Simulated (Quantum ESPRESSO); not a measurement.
# MoS2: single-point calculation

- system: MoS2 (3 atoms in the cell)
- method: Kohn-Sham DFT of a periodic cell, PBEsol, DFT+U, GBRV 1.5 PBEsol, no spin polarisation (Quantum ESPRESSO 7.5)

The structure derives from an entry of the Crystallography Open Database.

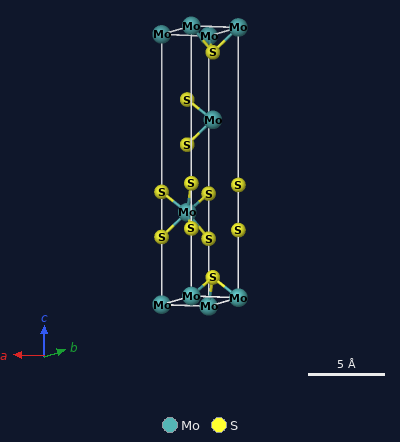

Figure 1. The input geometry (ball-and-stick view of the cell 3 times as large as that of the calculation, set on its symmetry axes, seen at an oblique angle). An atom can appear more than once, as a periodic image. Near neighbours in the periodic cell (some may lie outside the picture): Mo has 6 S at 2.39 Å; S has 3 Mo at 2.39 Å.

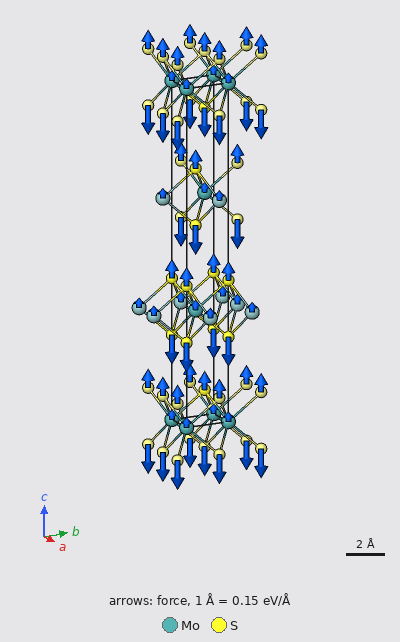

Figure 2. Forces on the atoms as blue arrows (ball-and-stick view of the cell 3 times as large as that of the calculation, set on its symmetry axes, seen slightly off an axis; neighbours outside the cell are drawn fainter). The largest act on S3 (0.24 eV/Å); S2 (0.16 eV/Å); Mo1 (0.09 eV/Å). Atoms are counted from 1 in the order of the input and aren't labelled in the picture. The geometry is not a stationary point of this energy.

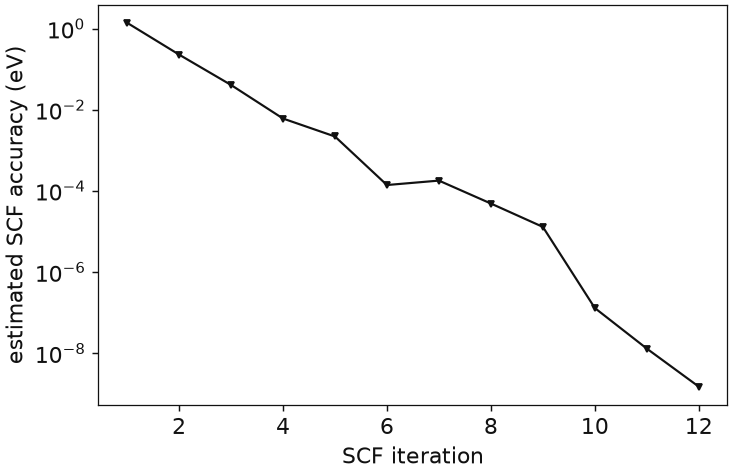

Figure 3. Convergence of the self-consistent field: estimated SCF accuracy against the iteration. The field takes 12 iterations in all.

The input and output of the run follow.

### The input
```
&CONTROL
  calculation = 'scf'
  prefix = 'pwscf'
  outdir = './tmp'
  pseudo_dir = './pseudo'
  tprnfor = .true.
  tstress = .true.
  disk_io = 'low'
/
&SYSTEM
  ibrav = 0
  celldm(1) = 8
  nat = 3
  ntyp = 2
  ecutwfc = 45
  ecutrho = 360
  nbnd = 23
  occupations = 'smearing'
  smearing = 'fd'
  degauss = 0.00367493
/
&ELECTRONS
  conv_thr = 6d-10
  electron_maxstep = 120
  mixing_beta = 0.3
/
ATOMIC_SPECIES
Mo    95.9500 mo_pbesol_v1.uspp.F.UPF
S     32.0600 s_pbesol_v1.4.uspp.F.UPF
CELL_PARAMETERS alat
  0.3732209096136   0.2154791926280   1.4527269583061
 -0.3732209096136   0.2154791926280   1.4527269583061
  0.0000000000000  -0.4309583852559   1.4527269583061
ATOMIC_POSITIONS crystal
Mo     0.0000000000    0.0000000000    0.0000000000
S      0.4170000000    0.4170000000    0.4170000000
S      0.2500000000    0.2500000000    0.2500000000
K_POINTS automatic
10 10 10 0 0 0
HUBBARD {ortho-atomic}
U Mo-4d 3.0
```

### File pp_density.in
```
&INPUTPP
  prefix = 'pwscf'
  outdir = './tmp'
  filplot = 'density.dat'
  plot_num = 0
/
&PLOT
  nfile = 1
  filepp(1) = 'density.dat'
  iflag = 3
  output_format = 6
  fileout = 'density.cube'
/
```

### File pp_potential.in
```
&INPUTPP
  prefix = 'pwscf'
  outdir = './tmp'
  filplot = 'potential.dat'
  plot_num = 11
/
&PLOT
  nfile = 1
  filepp(1) = 'potential.dat'
  iflag = 3
  output_format = 6
  fileout = 'potential.cube'
/
```

Launch command:
```bash
OMP_NUM_THREADS=1 mpirun -n 2 pw.x -nk 2 -in pw.in > pw.out
OMP_NUM_THREADS=1 mpirun -n 1 pp.x -in pp_density.in > pp_density.out
OMP_NUM_THREADS=1 mpirun -n 1 pp.x -in pp_potential.in > pp_potential.out
```

### Output
```
This program is part of the open-source Quantum ESPRESSO suite
     for quantum simulation of materials; please cite
         "P. Giannozzi et al., J. Phys.:Condens. Matter 21 395502 (2009);
         "P. Giannozzi et al., J. Phys.:Condens. Matter 29 465901 (2017);
         "P. Giannozzi et al., J. Chem. Phys. 152 154105 (2020);
          URL
     in publications or presentations arising from this work. More details at

     Message from routine setup:
     using ibrav=0 with symmetry is DISCOURAGED, use correct ibrav instead

     K-points division:     npool     =       2
     Subspace diagonalization in iterative solution of the eigenvalue problem:
     a serial algorithm will be used

     G-vector sticks info
     --------------------
     sticks:   dense  smooth     PW     G-vecs:    dense   smooth      PW
     Sum        2013    1003    343                41357    14647    2891

     Using Slab Decomposition

     bravais-lattice index     =            0
     lattice parameter (alat)  =       8.0000  a.u.
     unit-cell volume          =     358.9025 (a.u.)^3
     number of atoms/cell      =            3
     number of atomic types    =            2
     number of electrons       =        26.00
     number of Kohn-Sham states=           23
     kinetic-energy cutoff     =      45.0000  Ry
     charge density cutoff     =     360.0000  Ry
     scf convergence threshold =      6.0E-10
     mixing beta               =       0.3000
     number of iterations used =            8  plain     mixing
     Exchange-correlation= SLA  PW   PSX  PSC
                           (   1   4  10   8   0   0   0)
     Hubbard projectors: ortho-atomic
     Hubbard parameters of DFT+U (Dudarev formulation) in eV:
     U(Mo-4d) =  3.0000

     Internal variables: lda_plus_u =T, lda_plus_u_kind = 0

     Internal variables: orbital_resolved =F, hub_pot_fix =F, apply_U = F

     celldm(1)=   8.000000  celldm(2)=   0.000000  celldm(3)=   0.000000
     celldm(4)=   0.000000  celldm(5)=   0.000000  celldm(6)=   0.000000

     crystal axes: (cart. coord. in units of alat)
               a(1) = (   0.373221   0.215479   1.452727 )
               a(2) = (  -0.373221   0.215479   1.452727 )
               a(3) = (   0.000000  -0.430958   1.452727 )

     reciprocal axes: (cart. coord. in units 2 pi/alat)
               b(1) = (  1.339689  0.773470  0.229454 )
               b(2) = ( -1.339689  0.773470  0.229454 )
               b(3) = ( -0.000000 -1.546940  0.229454 )

     PseudoPot. # 1 for Mo read from file:
     mo_pbesol_v1.uspp.F.UPF
     Pseudo is Ultrasoft + core correction, Zval = 14.0
     Generated by new atomic code, or converted to UPF format
     Using radial grid of  889 points,  6 beta functions with:
                l(1) =   0
                l(2) =   0
                l(3) =   1
                l(4) =   1
                l(5) =   2
                l(6) =   2
     Q(r) pseudized with  6 coefficients,  rinner =    1.000   1.000   1.000
                                                       1.000   1.000

     PseudoPot. # 2 for S  read from file:
     s_pbesol_v1.4.uspp.F.UPF
     Pseudo is Ultrasoft + core correction, Zval =  6.0
     Generated by new atomic code, or converted to UPF format
     Using radial grid of  907 points,  6 beta functions with:
                l(1) =   0
                l(2) =   0
                l(3) =   1
                l(4) =   1
                l(5) =   2
                l(6) =   2
     Q(r) pseudized with  8 coefficients,  rinner =    1.300   1.300   1.300
                                                       1.300   1.300

     atomic species   valence    mass     pseudopotential
     Mo               14.00    95.95000     Mo( 1.00)
     S                 6.00    32.06000     S ( 1.00)

      6 Sym. Ops. (no inversion) found

   Cartesian axes

     site n.     atom                  positions (alat units)
         1        Mo     tau(   1) = (   0.0000000   0.0000000   0.0000000  )
         2        S      tau(   2) = (   0.0000000   0.0000000   1.8173614  )
         3        S      tau(   3) = (   0.0000000   0.0000000   1.0895452  )

     number of k points=   116  Fermi-Dirac smearing, width (Ry)=  0.0037

     Number of k-points >= 100: set verbosity='high' to print them.

     Dense  grid:    41357 G-vectors     FFT dimensions: (  75,  75,  75)

     Smooth grid:    14647 G-vectors     FFT dimensions: (  54,  54,  54)

     Initial potential from superposition of free atoms

     starting charge      25.9990, renormalised to      26.0000

     STARTING HUBBARD OCCUPATIONS:

     =================== HUBBARD OCCUPATIONS ===================
     ------------------------ ATOM    1 ------------------------
     Tr[ns(  1)] =   4.00000
     eigenvalues:
       0.400  0.400  0.400  0.400  0.400
     eigenvectors (columns):
       1.000  0.000  0.000  0.000  0.000
       0.000  1.000  0.000  0.000  0.000
       0.000  0.000  1.000  0.000  0.000
       0.000  0.000  0.000  1.000  0.000
       0.000  0.000  0.000  0.000  1.000
     occupation matrix ns (before diag.):
       0.400  0.000  0.000  0.000  0.000
       0.000  0.400  0.000  0.000  0.000
       0.000  0.000  0.400  0.000  0.000
       0.000  0.000  0.000  0.400  0.000
       0.000  0.000  0.000  0.000  0.400

     Number of occupied Hubbard levels =    4.0000

     Atomic wfc used for Hubbard projectors are orthogonalized

     Starting wfcs are   21 randomized atomic wfcs +    2 random wfcs

     Self-consistent Calculation

     iteration #  1     ecut=    45.00 Ry     beta= 0.30
     Davidson diagonalization with overlap
     ethr =  1.00E-02,  avg # of iterations =  5.5

     =================== HUBBARD OCCUPATIONS ===================
     ------------------------ ATOM    1 ------------------------
     Tr[ns(  1)] =   4.93371
     eigenvalues:
       0.457  0.457  0.501  0.501  0.549
     eigenvectors (columns):
      -0.000  0.000  0.000 -0.000  1.000
       0.957 -0.291  0.000 -0.000  0.000
      -0.291 -0.957  0.000  0.000  0.000
      -0.000 -0.000 -0.883 -0.468  0.000
       0.000 -0.000 -0.468  0.883  0.000
     occupation matrix ns (before diag.):
       0.549  0.000  0.000  0.000  0.000
       0.000  0.457  0.000 -0.000 -0.000
       0.000  0.000  0.457 -0.000  0.000
       0.000 -0.000 -0.000  0.501 -0.000
       0.000 -0.000  0.000 -0.000  0.501

     Number of occupied Hubbard levels =    4.9337

     Threshold (ethr) on eigenvalues was too large:
     Diagonalizing with lowered threshold

     Davidson diagonalization with overlap
     ethr =  3.72E-04,  avg # of iterations =  3.6

     total energy              =    -187.29461488 Ry
     estimated scf accuracy    <       0.10544505 Ry

     iteration #  2     ecut=    45.00 Ry     beta= 0.30
     Davidson diagonalization with overlap
     ethr =  4.06E-04,  avg # of iterations =  2.0

     total energy              =    -187.29968911 Ry
     estimated scf accuracy    <       0.01686067 Ry

     iteration #  3     ecut=    45.00 Ry     beta= 0.30
     Davidson diagonalization with overlap
     ethr =  6.48E-05,  avg # of iterations =  4.2

     total energy              =    -187.30117197 Ry
     estimated scf accuracy    <       0.00301497 Ry

     iteration #  4     ecut=    45.00 Ry     beta= 0.30
     Davidson diagonalization with overlap
     ethr =  1.16E-05,  avg # of iterations =  4.2

     total energy              =    -187.30121153 Ry
     estimated scf accuracy    <       0.00044507 Ry

     iteration #  5     ecut=    45.00 Ry     beta= 0.30
     Davidson diagonalization with overlap
     ethr =  1.71E-06,  avg # of iterations =  4.4

     total energy              =    -187.30124936 Ry
     estimated scf accuracy    <       0.00016506 Ry

     iteration #  6     ecut=    45.00 Ry     beta= 0.30
     Davidson diagonalization with overlap
     ethr =  6.35E-07,  avg # of iterations =  1.1

     total energy              =    -187.30126873 Ry
     estimated scf accuracy    <       0.00001020 Ry

     iteration #  7     ecut=    45.00 Ry     beta= 0.30
     Davidson diagonalization with overlap
     ethr =  3.92E-08,  avg # of iterations =  4.0

     total energy              =    -187.30126883 Ry
     estimated scf accuracy    <       0.00001340 Ry

     iteration #  8     ecut=    45.00 Ry     beta= 0.30
     Davidson diagonalization with overlap
     ethr =  3.92E-08,  avg # of iterations =  1.6

     total energy              =    -187.30127198 Ry
     estimated scf accuracy    <       0.00000360 Ry

     iteration #  9     ecut=    45.00 Ry     beta= 0.30
     Davidson diagonalization with overlap
     ethr =  1.38E-08,  avg # of iterations =  1.0

     total energy              =    -187.30127190 Ry
     estimated scf accuracy    <       0.00000095 Ry

     iteration # 10     ecut=    45.00 Ry     beta= 0.30
     Davidson diagonalization with overlap
     ethr =  3.67E-09,  avg # of iterations =  1.2

     total energy              =    -187.30127201 Ry
     estimated scf accuracy    <          9.3E-09 Ry

     iteration # 11     ecut=    45.00 Ry     beta= 0.30
     Davidson diagonalization with overlap
     ethr =  3.58E-11,  avg # of iterations =  3.7

     total energy              =    -187.30127202 Ry
     estimated scf accuracy    <          9.5E-10 Ry

     iteration # 12     ecut=    45.00 Ry     beta= 0.30
     Davidson diagonalization with overlap
     ethr =  3.64E-12,  avg # of iterations =  2.6

     End of self-consistent calculation

     =================== HUBBARD OCCUPATIONS ===================
     ------------------------ ATOM    1 ------------------------
     Tr[ns(  1)] =   5.01110
     eigenvalues:
       0.462  0.462  0.504  0.504  0.575
     eigenvectors (columns):
      -0.000  0.000  0.000 -0.000  1.000
       0.958 -0.287  0.005 -0.010  0.000
      -0.287 -0.958  0.010  0.005  0.000
      -0.003 -0.011 -0.885 -0.466  0.000
       0.011 -0.003 -0.466  0.885  0.000
     occupation matrix ns (before diag.):
       0.575  0.000  0.000  0.000  0.000
       0.000  0.462  0.000 -0.000 -0.000
       0.000  0.000  0.462 -0.000  0.000
       0.000 -0.000 -0.000  0.504 -0.000
       0.000 -0.000  0.000 -0.000  0.504

     Number of occupied Hubbard levels =    5.0111

     Number of k-points >= 100: set verbosity='high' to print the bands.

     the Fermi energy is    11.3896 ev

!    total energy              =    -187.30127202 Ry
     estimated scf accuracy    <          1.1E-10 Ry
     smearing contrib. (-TS)   =      -0.00000009 Ry
     internal energy E=F+TS    =    -187.30127193 Ry

     The total energy is F=E-TS. E is the sum of the following terms:
     one-electron contribution =     -87.49950774 Ry
     hartree contribution      =      54.91473125 Ry
     xc contribution           =     -36.03984147 Ry
     ewald contribution        =    -118.95039699 Ry
     Hubbard energy            =       0.27374303 Ry

     convergence has been achieved in  12 iterations

     Forces acting on atoms (cartesian axes, Ry/au):

     atom    1 type  1   force =     0.00000000   -0.00000000    0.00332406
     atom    2 type  2   force =     0.00000000   -0.00000000    0.00615654
     atom    3 type  2   force =    -0.00000000   -0.00000000   -0.00948060

     Total force =     0.011783     Total SCF correction =     0.000003

     Computing stress (Cartesian axis) and pressure

          total   stress  (Ry/bohr**3)                   (kbar)     P=        1.28
  -0.00005501   0.00000000  -0.00000000           -8.09        0.00       -0.00
   0.00000000  -0.00005501   0.00000000            0.00       -8.09        0.00
   0.00000000   0.00000000   0.00013615            0.00        0.00       20.03

=------------------------------------------------------------------------------=
   JOB DONE.
=------------------------------------------------------------------------------=
```

### File pp_density.out
```
This program is part of the open-source Quantum ESPRESSO suite
     for quantum simulation of materials; please cite
         "P. Giannozzi et al., J. Phys.:Condens. Matter 21 395502 (2009);
         "P. Giannozzi et al., J. Phys.:Condens. Matter 29 465901 (2017);
         "P. Giannozzi et al., J. Chem. Phys. 152 154105 (2020);
          URL
     in publications or presentations arising from this work. More details at

     ./tmp/pwscf.save/

     IMPORTANT: XC functional enforced from input :
     Exchange-correlation= PBESOL
                           (   1   4  10   8   0   0   0)
     Any further DFT definition will be discarded
     Please, verify this is what you really want

     G-vector sticks info
     --------------------
     sticks:   dense  smooth     PW     G-vecs:    dense   smooth      PW
     Sum        2013    1003    343                41357    14647    2891

     Using Slab Decomposition

     Calling punch_plot, plot_num =   0
     Writing data to file  density.dat
     Reading data from file  density.dat

     Writing data to be plotted to file density.cube
     Plot Type: 3D                     Output format: Gaussian cube

=------------------------------------------------------------------------------=
   JOB DONE.
=------------------------------------------------------------------------------=
```

### File pp_potential.out
```
This program is part of the open-source Quantum ESPRESSO suite
     for quantum simulation of materials; please cite
         "P. Giannozzi et al., J. Phys.:Condens. Matter 21 395502 (2009);
         "P. Giannozzi et al., J. Phys.:Condens. Matter 29 465901 (2017);
         "P. Giannozzi et al., J. Chem. Phys. 152 154105 (2020);
          URL
     in publications or presentations arising from this work. More details at

     ./tmp/pwscf.save/

     IMPORTANT: XC functional enforced from input :
     Exchange-correlation= PBESOL
                           (   1   4  10   8   0   0   0)
     Any further DFT definition will be discarded
     Please, verify this is what you really want

     G-vector sticks info
     --------------------
     sticks:   dense  smooth     PW     G-vecs:    dense   smooth      PW
     Sum        2013    1003    343                41357    14647    2891

     Using Slab Decomposition

     Calling punch_plot, plot_num =  11
     Writing data to file  potential.dat
     Reading data from file  potential.dat

     Writing data to be plotted to file potential.cube
     Plot Type: 3D                     Output format: Gaussian cube

=------------------------------------------------------------------------------=
   JOB DONE.
=------------------------------------------------------------------------------=
```

### Summary

- outcome: converged
- space group (tolerance 0.01 Å): R3m (160)
- electrons treated: 26
- free energy: −2548.3636 eV
- gap on the k-point mesh: 0.98 eV
- pressure: 0.13 GPa
- largest force (length of the vector): 0.244 eV/Å
- hardware: 2 threads of AMD EPYC (Zen 3), 200 GiB of memory available, shared host
- wall time: 3.1 min (CPU time 5.8 min)
- peak memory: 0.4 GiB
